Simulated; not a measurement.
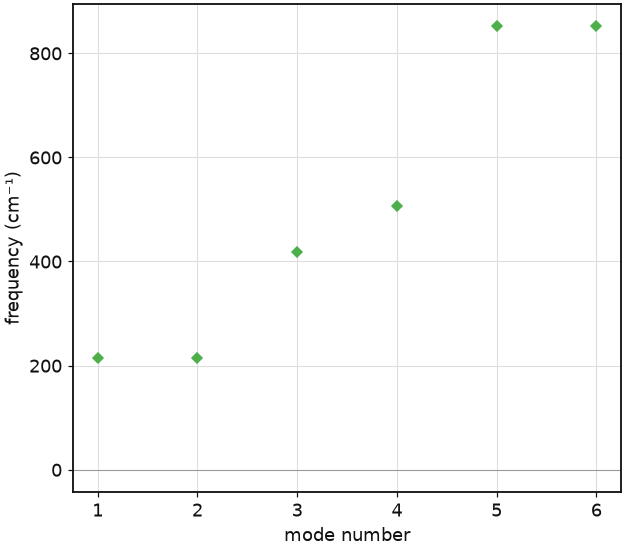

The plot gives the computed zone-centre optical phonon frequencies (the three acoustic modes are left out) for B₂W, space group P6/mmm (No. 191).

The given structure:
```
CELL_PARAMETERS angstrom
3.00321 0.00000 0.00000
-1.50160 2.60085 0.00000
0.00000 0.00000 3.33986
ATOMIC_POSITIONS crystal
B 0.33333 0.66667 0.50000
B 0.66667 0.33333 0.50000
W 0.00000 0.00000 0.00000
```

How it was computed, with an electronic-structure code: harmonic phonon frequencies at the zone centre with atoms at rest in the given cell, without the long-range term of polar modes, the three translations left out, imaginary frequencies are negative; plane waves with PAW datasets, Γ-centred k mesh. Level: LDA, no spin polarisation.

- wave cutoff: 420 eV
- k mesh: 18×18×12
- occupations: Fermi–Dirac
- smearing width: 0.15 eV
- volume relative to the relaxed cell: 1.02
- phonon method: linear response

This calculation gives: highest mode 852.0 cm⁻¹ and lowest optical mode 214.7 cm⁻¹.

Now the cell is compressed by 4.6 % in volume, to 8.30 Å³/atom, with its shape relaxed. What happens?

The highest mode rises from 852.0 to 906.2 cm⁻¹ (+6.4 %) and the lowest optical mode rises from 214.7 to 260.4 cm⁻¹ (+21 %). The shift of the highest mode amounts to a Grüneisen parameter of 1.32.

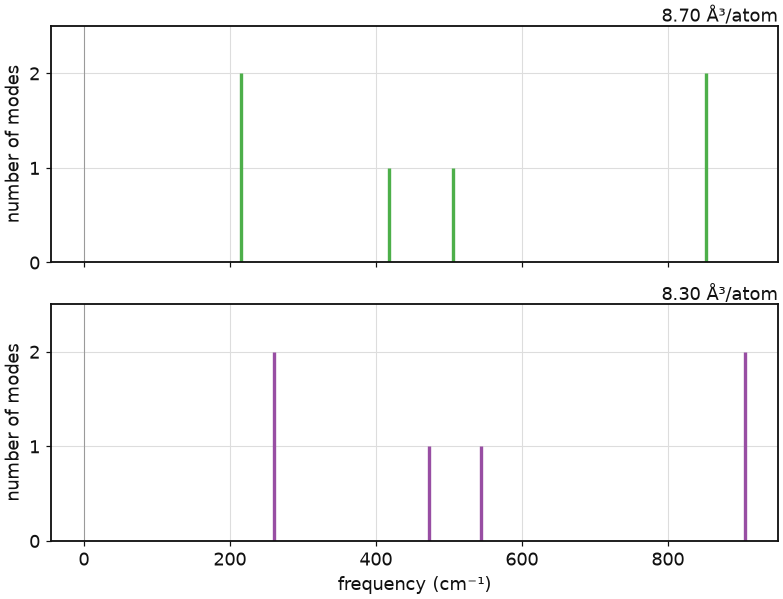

The two results together.

For both, limits of the calculation: metal sensitive to the k mesh.

Cost: of two timed runs behind this (LDA phonon), the shorter took 43 s of wall time and the longer 46 s, on one thread of Intel Xeon 6975P-C (Granite Rapids). Launch command: `dft run input.yaml --threads 1 --pin off --max-ram 3072MiB --backend cpu --events-out ev --progress --plain --runs-dir out`. The hosts were shared, so the times are rough. The program was a development build.
